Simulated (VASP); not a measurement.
**LaBi: 7 runs along one coordinate**

System: LaBi (Fm-3m, 2 atoms in the cell).
Method: Kohn-Sham DFT of a periodic cell, PBE, VASP PAW PBE potentials, recommended, no spin polarisation (VASP 6.6.1).

The 7 runs differ only in the geometry, by an even scaling of the cell at fixed fractional positions. The structure derives from an entry of the Crystallography Open Database.

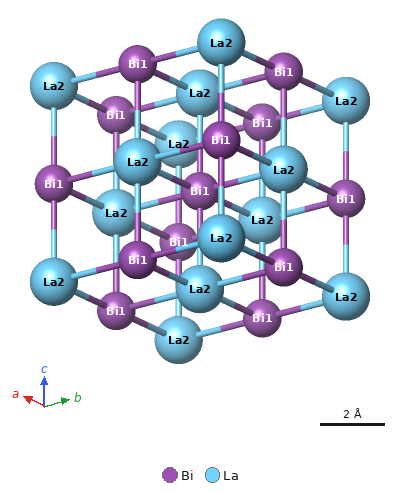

Figure 1. The structure of run 4 (ball-and-stick view of the cell 4 times as large as that of the calculation, set on its symmetry axes, seen at an oblique angle; atoms are numbered from 1 in the order of the input).

### INCAR of run 4
```
SYSTEM = LaBi
ALGO = Normal
EDIFF = 1E-7
ENCUT = 520
GGA = PE
ISIF = 2
ISMEAR = -1
LASPH = .True.
LCHARG = .False.
LREAL = .False.
LWAVE = .False.
NBANDS = 20
NELM = 60
PREC = Accurate
SIGMA = 0.05
```

### KPOINTS of run 4
```
k-points
0
Gamma
  7 7 7
  0 0 0
```

### POSCAR of run 4
```
LaBi
1.0
    0.0000000000      3.2825000000      3.2825000000
    3.2825000000      0.0000000000      3.2825000000
    3.2825000000      3.2825000000      0.0000000000
Bi La
1 1
Direct
    0.5000000000      0.5000000000      0.5000000000
    0.0000000000      0.0000000000      0.0000000000
```

Command:
```bash
cat potpaw_PBE.64/Bi_d/POTCAR potpaw_PBE.64/La/POTCAR > POTCAR
mpirun -np 1 vasp_std > vasp.out
```

Lattice vectors (Å) and fractional positions of run 4:
```
   0.000000    3.282500    3.282500
   3.282500    0.000000    3.282500
   3.282500    3.282500    0.000000
Bi  0.500000  0.500000  0.500000
La  0.000000  0.000000  0.000000
```

Run 2 has the same physical settings and fractional positions; its lattice vectors (Å) are:
```
   0.000000    3.238136    3.238136
   3.238136    0.000000    3.238136
   3.238136    3.238136    0.000000
```

### Results, with one run withheld

```tsv
run	volume per atom (Å³)	free energy per atom, from the lowest run given (meV)	pressure (GPa)
1	33.246	64.34	6.16
2	33.954	?	?
3	34.661	22.39	3.36
4	35.368	10.05	2.16
5	36.076	2.76	1.08
6	36.783	0.00	0.11
7	37.490	1.32	−0.77
```

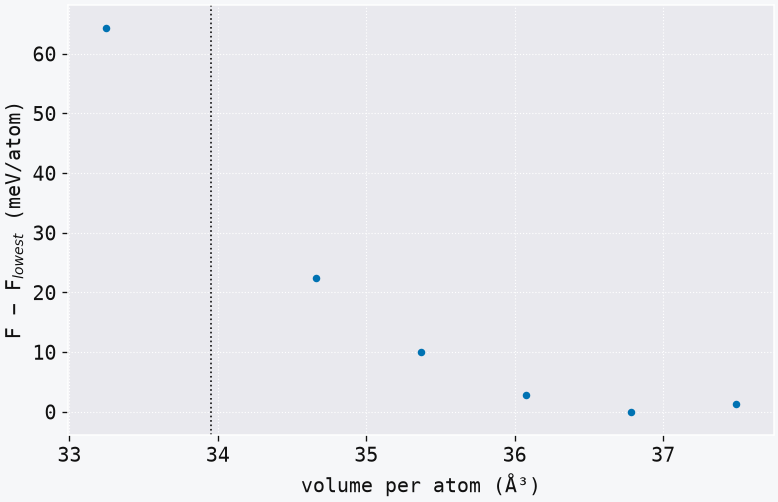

Figure 2. Free energy per atom of the runs given; the dotted line marks run 2.

Fit the runs given and predict run 2.

A cubic polynomial in V^(−2/3) (the Birch–Murnaghan form), fitted to the 6 runs given, misses them by at most 0.01 meV per atom. With x = V^(−2/3) − 0.09248 Å⁻², it reads F = 7.6391 + 6851.5 x + 1.5302e+06 x² + 2.4064e+06 x³ (meV per atom). At run 2 it gives 40.26 meV per atom, and the run itself gives 40.27. The slope of the fit gives a pressure −dF/dV of 4.73 GPa there, and the run prints 4.68 GPa. The fit has its minimum at 36.896 Å³ per atom, where V d²F/dV² gives 47.6 GPa: the bulk modulus at this level, since symmetry fixes the shape and the positions.

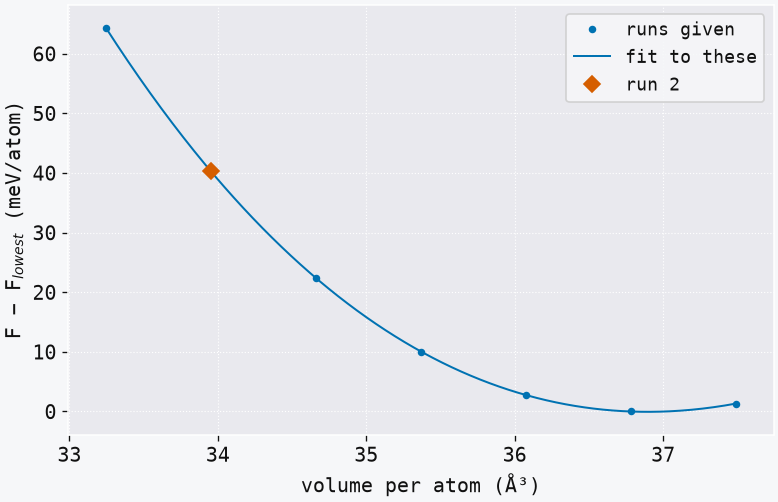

Figure 3. The fit and the withheld run.

### OSZICAR and lines of OUTCAR (run 2)
```
N       E                     dE             d eps       ncg     rms          rms(c)
DAV:   1     0.269152045246E+03    0.26915E+03   -0.11401E+04   808   0.185E+03
DAV:   2     0.201930333740E+02   -0.24896E+03   -0.23904E+03   944   0.346E+02
DAV:   3    -0.884251986074E+01   -0.29036E+02   -0.28082E+02   992   0.156E+02
DAV:   4    -0.108045398783E+02   -0.19620E+01   -0.19489E+01  1484   0.370E+01
DAV:   5    -0.108621434223E+02   -0.57604E-01   -0.57574E-01  1212   0.482E+00    0.298E+00
DAV:   6    -0.108281523103E+02    0.33991E-01   -0.98198E-02  1568   0.277E+00    0.177E+00
DAV:   7    -0.108291157270E+02   -0.96342E-03   -0.11403E-01  1260   0.315E+00    0.416E-01
DAV:   8    -0.108311803418E+02   -0.20646E-02   -0.65893E-03  1464   0.595E-01    0.217E-01
DAV:   9    -0.108311096429E+02    0.70699E-04   -0.12710E-03  1324   0.352E-01    0.317E-02
DAV:  10    -0.108311078970E+02    0.17459E-05   -0.99293E-05  1400   0.969E-02    0.140E-02
DAV:  11    -0.108311111464E+02   -0.32494E-05   -0.50790E-06  1376   0.168E-02    0.483E-03
DAV:  12    -0.108311116349E+02   -0.48848E-06   -0.99626E-07  1044   0.678E-03    0.872E-04
DAV:  13    -0.108311115784E+02    0.56529E-07   -0.14802E-07  1048   0.468E-03
   1 F= -.10831112E+02 E0= -.10829720E+02  d E =-.278228E-02
[... from OUTCAR:]
  free energy    TOTEN  =       -10.83111158 eV
  energy without entropy =      -10.82832930  energy(sigma->0) =      -10.82972044
 E-fermi :   7.3135     XC(G=0):  -9.7583     alpha+bet :-14.1174
  free  energy   TOTEN  =       -10.8311115784 eV
  energy  without entropy=      -10.8283292952  energy(sigma->0) =      -10.82972044
```

Notes: Spin–orbit coupling is left out, which matters for Bi.

Wall times with 2 atoms in the input: PBE single point, 32 s; PBE equation of state (6 runs), 31 to 38 s each. They ran on one MPI rank of Intel Xeon Platinum 8488C (Sapphire Rapids). Each time covers all that its run computed. The hosts were shared with other jobs.
